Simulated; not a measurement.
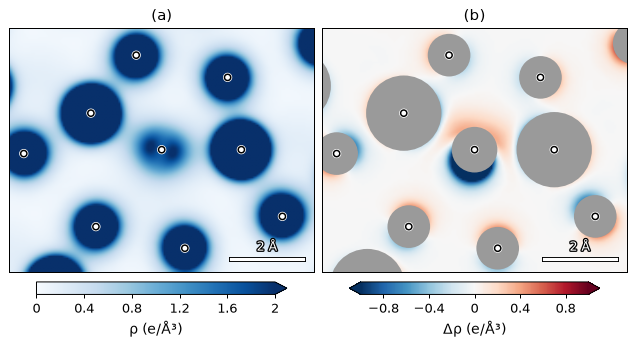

A point defect in HfO2, in a 48-site supercell (relaxed): (a) valence pseudo-density and (b) its difference from the perfect crystal, on a plane through the defect site (centre) and two of its neighbours; periodic copies of the defect may show near the edges. Circles mark nuclei; grey discs cover the cores in (b).

Host space group P2_12_12; k mesh 2×2×2, Gaussian smearing of 0.05 eV; spin-polarised. The host cell comes from a database of computed structures, not from a measurement. Periodic copies of the defect are only 8.7 Å apart, so its states may overlap. The defect started at one place with small seeded moments; other sites and spin states weren't tried.

The calculation used DFT PBE, scalar-relativistic, plane waves, PAW.

Which defect is it: C on an oxygen site, a hafnium vacancy or an oxygen vacancy?

C on an oxygen site: the site holds an atom whose density differs from that of its host twins. Counted by group (filled d shells left out), the cell holds 2 valence electrons fewer than the perfect one, and a moment of 2.0 μB.

Run times: 3 timed runs behind this (inputs of 48 atoms) took 40 s to 13 min of wall time each, on 4 threads of Arm Neoverse N1. Launch command: `dft run input.yaml --threads 4 --pin off --max-ram 10240MiB --backend cpu --events-out ev --progress --plain --runs-dir out`. The machines were shared, and the program was a development build.
